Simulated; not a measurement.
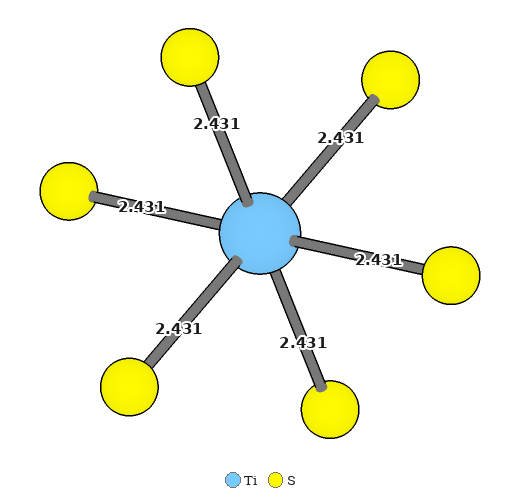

The surroundings of site Ti1 (at 0.000, 0.000, 0.000) in TiS$_{2}$ (P-3m1, No. 164), with bond lengths in Å.

The cell is taken from a calculation's input that goes back to an entry of the Crystallography Open Database (an earlier step may have relaxed or displaced it).

```xyz
3
Lattice="3.4120 0.0000 0.0000 -1.7060 2.9549 0.0000 0.0000 0.0000 5.6950" Properties=species:S:1:pos:R:3 pbc="T T T"
Ti    0.0000    0.0000    0.0000
S     0.0000    1.9699    1.4238
S     1.7060    0.9850    4.2713
```

Bond valence s = exp((R0 − d)/b), R0 fitted to published crystal structures with b = 0.37 Å; R0 in Å: Ti4+–S 2.273.

**Calculate the bond-valence sum of Ti1 from the bonds drawn.**

6 × 0.652 = 3.91 v.u., against a formal valence of 4: a close match.

**And over the whole structure?**

```tsv
site	x, y, z	formal valence	bond-valence sum	difference
Ti1	0.000, 0.000, 0.000	+4	3.96	-0.04
S1	0.333, 0.667, 0.250	−2	1.98	-0.02
```

These sums include all anions within 5 Å. The global instability index (root mean square of the differences over all atoms) is 0.03 v.u.: little strain. The cell was not relaxed for this table, and a volume that is off by a few per cent shifts all sums together.

The run behind this (3 atoms in its input) took 45 s of wall time on one thread (processor not recorded). The program was a development build.
